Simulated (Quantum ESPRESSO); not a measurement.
**Fields calculation of Ir (part 2 of 2)**

The same run, continued: Ir (P1, 4 atoms in the cell); Kohn-Sham DFT of a periodic cell, optB86b-vdW, PseudoDojo 0.5 SR PBE standard, no spin polarisation (Quantum ESPRESSO 7.5); cutoff 925.19 eV, 8×5×5 k-mesh, tetrahedra_opt. The structure derives from a Materials Project entry.

Geometry of the input (Å; fractional positions):
```
-2.7175  0.0302  0.0938
-0.0523  4.7584  -0.0568
1.5370  -2.3411  -4.4388
Ir 0.0281  0.8144  0.2641
Ir 0.6869  0.3646  0.2658
Ir 0.7027  0.2074  0.7173
Ir 0.5823  0.6136  0.7528
```

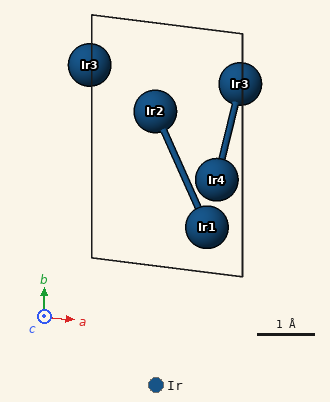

*The input geometry (ball-and-stick view of the cell of the calculation, set on other vectors, along the c axis; atoms are numbered from 1 in the order of the input). An atom can appear more than once, as a periodic image.*

File pp_density.out, continued:
```
     %%%%%%%%%%%%%%%%%%%%%%%%%%%%%%%%%%%%%%%%%%%%%%%%%%%%%%%%%%%%%%%%%%%%%%%%
     %                                                                      %
     % You are using vdW-DF, which was implemented by the Thonhauser group. %
     % Please cite the following two papers that made this development      %
     % possible and the two reviews that describe the various versions:     %
     %                                                                      %
     %   T. Thonhauser et al., PRL 115, 136402 (2015).                      %
     %   T. Thonhauser et al., PRB 76, 125112 (2007).                       %
     %   K. Berland et al., Rep. Prog. Phys. 78, 066501 (2015).             %
     %   D.C. Langreth et al., J. Phys.: Condens. Matter 21, 084203 (2009). %
     %                                                                      %
     % If you are calculating stress with vdW-DF, please also cite:         %
     %                                                                      %
     %   R. Sabatini et al., J. Phys.: Condens. Matter 24, 424209 (2012).   %
     %                                                                      %
     %%%%%%%%%%%%%%%%%%%%%%%%%%%%%%%%%%%%%%%%%%%%%%%%%%%%%%%%%%%%%%%%%%%%%%%%

     %%%%%%%%%%%%%%%%%%%%%%%%%%%%%%%%%%%%%%%%%%%%%%%%%%%%%%%%%%%%%%%%%%%%%%%%
     %                                                                      %
     %  vdW-DF NEWS:                                                        %
     %                                                                      %
     %  * vdW-DF3 is now available. DOI: 10.1021/acs.jctc.0c00471           %
     %    use with input_dft = 'vdW-DF3-opt1' or 'vdW-DF3-opt2'             %
     %                                                                      %
     %  * Unscreened and range-separated hybrid vdW-DF-cx functionals       %
     %    DOI: 10.1063/1.4986522 and 10.1088/1361-648X/ac2ad2               %
     %    use with input_dft = 'vdW-DF-cx0'    and 'vdW-DF-ahcx'            %
     %  * Unscreened and range-separated hybrid vdW-DF2-b86r functionals    %
     %    DOI: 10.1063/1.4986522 and DOI: 10.1103/PhysRevX.12.041003        %
     %    use with input_dft = 'vdW-DF2-br0' and 'vdW-DF2-ahbr'             %
     %                                                                      %
     %%%%%%%%%%%%%%%%%%%%%%%%%%%%%%%%%%%%%%%%%%%%%%%%%%%%%%%%%%%%%%%%%%%%%%%%

     Calling punch_plot, plot_num =   0
     Writing data to file  density.dat
     Reading data from file  density.dat

     Writing data to be plotted to file density.cube
     Plot Type: 3D                     Output format: Gaussian cube

=------------------------------------------------------------------------------=
   JOB DONE.
=------------------------------------------------------------------------------=
```

File pp_elf.out:
```
This program is part of the open-source Quantum ESPRESSO suite
     for quantum simulation of materials; please cite
         "P. Giannozzi et al., J. Phys.:Condens. Matter 21 395502 (2009);
         "P. Giannozzi et al., J. Phys.:Condens. Matter 29 465901 (2017);
         "P. Giannozzi et al., J. Chem. Phys. 152 154105 (2020);
          URL
     in publications or presentations arising from this work. More details at

     ./tmp/pwscf.save/

     IMPORTANT: XC functional enforced from input :
     Exchange-correlation= VDW-DF-OB86
                           (   1   4  24   0   1   0   0)
     Any further DFT definition will be discarded
     Please, verify this is what you really want

     G-vector sticks info
     --------------------
     sticks:   dense  smooth     PW     G-vecs:    dense   smooth      PW
     Sum        1003    1003    299                29189    29189    4851

     Using Slab Decomposition

     %%%%%%%%%%%%%%%%%%%%%%%%%%%%%%%%%%%%%%%%%%%%%%%%%%%%%%%%%%%%%%%%%%%%%%%%
     %                                                                      %
     % You are using vdW-DF, which was implemented by the Thonhauser group. %
     % Please cite the following two papers that made this development      %
     % possible and the two reviews that describe the various versions:     %
     %                                                                      %
     %   T. Thonhauser et al., PRL 115, 136402 (2015).                      %
     %   T. Thonhauser et al., PRB 76, 125112 (2007).                       %
     %   K. Berland et al., Rep. Prog. Phys. 78, 066501 (2015).             %
     %   D.C. Langreth et al., J. Phys.: Condens. Matter 21, 084203 (2009). %
     %                                                                      %
     % If you are calculating stress with vdW-DF, please also cite:         %
     %                                                                      %
     %   R. Sabatini et al., J. Phys.: Condens. Matter 24, 424209 (2012).   %
     %                                                                      %
     %%%%%%%%%%%%%%%%%%%%%%%%%%%%%%%%%%%%%%%%%%%%%%%%%%%%%%%%%%%%%%%%%%%%%%%%

     %%%%%%%%%%%%%%%%%%%%%%%%%%%%%%%%%%%%%%%%%%%%%%%%%%%%%%%%%%%%%%%%%%%%%%%%
     %                                                                      %
     %  vdW-DF NEWS:                                                        %
     %                                                                      %
     %  * vdW-DF3 is now available. DOI: 10.1021/acs.jctc.0c00471           %
     %    use with input_dft = 'vdW-DF3-opt1' or 'vdW-DF3-opt2'             %
     %                                                                      %
     %  * Unscreened and range-separated hybrid vdW-DF-cx functionals       %
     %    DOI: 10.1063/1.4986522 and 10.1088/1361-648X/ac2ad2               %
     %    use with input_dft = 'vdW-DF-cx0'    and 'vdW-DF-ahcx'            %
     %  * Unscreened and range-separated hybrid vdW-DF2-b86r functionals    %
     %    DOI: 10.1063/1.4986522 and DOI: 10.1103/PhysRevX.12.041003        %
     %    use with input_dft = 'vdW-DF2-br0' and 'vdW-DF2-ahbr'             %
     %                                                                      %
     %%%%%%%%%%%%%%%%%%%%%%%%%%%%%%%%%%%%%%%%%%%%%%%%%%%%%%%%%%%%%%%%%%%%%%%%

     Calling punch_plot, plot_num =   8
     Message from routine do_elf_kin:
     elf/kin + US not fully implemented
     Writing data to file  elf.dat
     Reading data from file  elf.dat

     Writing data to be plotted to file elf.cube
     Plot Type: 3D                     Output format: Gaussian cube

=------------------------------------------------------------------------------=
   JOB DONE.
=------------------------------------------------------------------------------=
```

File pp_potential_ks.out:
```
This program is part of the open-source Quantum ESPRESSO suite
     for quantum simulation of materials; please cite
         "P. Giannozzi et al., J. Phys.:Condens. Matter 21 395502 (2009);
         "P. Giannozzi et al., J. Phys.:Condens. Matter 29 465901 (2017);
         "P. Giannozzi et al., J. Chem. Phys. 152 154105 (2020);
          URL
     in publications or presentations arising from this work. More details at

     ./tmp/pwscf.save/

     IMPORTANT: XC functional enforced from input :
     Exchange-correlation= VDW-DF-OB86
                           (   1   4  24   0   1   0   0)
     Any further DFT definition will be discarded
     Please, verify this is what you really want

     G-vector sticks info
     --------------------
     sticks:   dense  smooth     PW     G-vecs:    dense   smooth      PW
     Sum        1003    1003    299                29189    29189    4851

     Using Slab Decomposition

     %%%%%%%%%%%%%%%%%%%%%%%%%%%%%%%%%%%%%%%%%%%%%%%%%%%%%%%%%%%%%%%%%%%%%%%%
     %                                                                      %
     % You are using vdW-DF, which was implemented by the Thonhauser group. %
     % Please cite the following two papers that made this development      %
     % possible and the two reviews that describe the various versions:     %
     %                                                                      %
     %   T. Thonhauser et al., PRL 115, 136402 (2015).                      %
     %   T. Thonhauser et al., PRB 76, 125112 (2007).                       %
     %   K. Berland et al., Rep. Prog. Phys. 78, 066501 (2015).             %
     %   D.C. Langreth et al., J. Phys.: Condens. Matter 21, 084203 (2009). %
     %                                                                      %
     % If you are calculating stress with vdW-DF, please also cite:         %
     %                                                                      %
     %   R. Sabatini et al., J. Phys.: Condens. Matter 24, 424209 (2012).   %
     %                                                                      %
     %%%%%%%%%%%%%%%%%%%%%%%%%%%%%%%%%%%%%%%%%%%%%%%%%%%%%%%%%%%%%%%%%%%%%%%%

     %%%%%%%%%%%%%%%%%%%%%%%%%%%%%%%%%%%%%%%%%%%%%%%%%%%%%%%%%%%%%%%%%%%%%%%%
     %                                                                      %
     %  vdW-DF NEWS:                                                        %
     %                                                                      %
     %  * vdW-DF3 is now available. DOI: 10.1021/acs.jctc.0c00471           %
     %    use with input_dft = 'vdW-DF3-opt1' or 'vdW-DF3-opt2'             %
     %                                                                      %
     %  * Unscreened and range-separated hybrid vdW-DF-cx functionals       %
     %    DOI: 10.1063/1.4986522 and 10.1088/1361-648X/ac2ad2               %
     %    use with input_dft = 'vdW-DF-cx0'    and 'vdW-DF-ahcx'            %
     %  * Unscreened and range-separated hybrid vdW-DF2-b86r functionals    %
     %    DOI: 10.1063/1.4986522 and DOI: 10.1103/PhysRevX.12.041003        %
     %    use with input_dft = 'vdW-DF2-br0' and 'vdW-DF2-ahbr'             %
     %                                                                      %
     %%%%%%%%%%%%%%%%%%%%%%%%%%%%%%%%%%%%%%%%%%%%%%%%%%%%%%%%%%%%%%%%%%%%%%%%

     Calling punch_plot, plot_num =   1
     Writing data to file  potential_ks.dat
     Reading data from file  potential_ks.dat

     Writing data to be plotted to file potential_ks.cube
     Plot Type: 3D                     Output format: Gaussian cube

=------------------------------------------------------------------------------=
   JOB DONE.
=------------------------------------------------------------------------------=
```

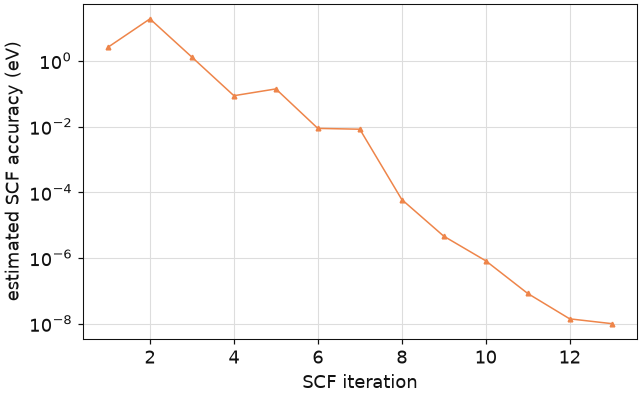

*Convergence of the self-consistent field: estimated SCF accuracy against the iteration.*

The field takes 13 iterations in all.

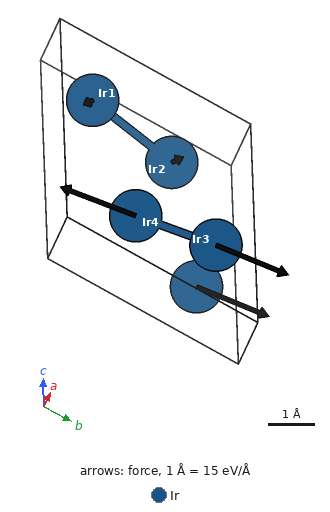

*Forces on the atoms as black arrows (ball-and-stick view of the cell of the calculation, set on other vectors, seen at an oblique angle; atoms are numbered from 1 in the order of the input).*

The largest act on Ir4 (27.54 eV/Å); Ir3 (26.64 eV/Å). The geometry is not a stationary point of this energy.

Results in brief:

- outcome: converged
- space group (tolerance 0.01 Å): P1 (1)
- electrons treated: 68
- free energy: −12527.9256 eV
- Fermi energy: 25.857 eV
- gap on the k-point mesh: none (metallic)
- pressure: 87.46 GPa
- largest force (length of the vector): 27.538 eV/Å
- hardware: 1 thread of Intel Xeon @ 2.90GHz (Ice Lake), 16 GiB of memory available, shared host
- wall time: 10 min
- peak memory: 0.35 GiB

Remarks:

Settings noted for this run: diago_david_ndim set to 4; smearing set to tetrahedra_opt (from cold); width removed. Further notes kept with the run: potentials made for another functional. Notes on the run: BEWARE:  force calculation with tetrahedra (not recommanded); BEWARE: stress calculation with tetrahedra (not recommanded). Points of doubt noted for this run: potentials made for another functional. Spin–orbit coupling is left out, which matters for Ir.
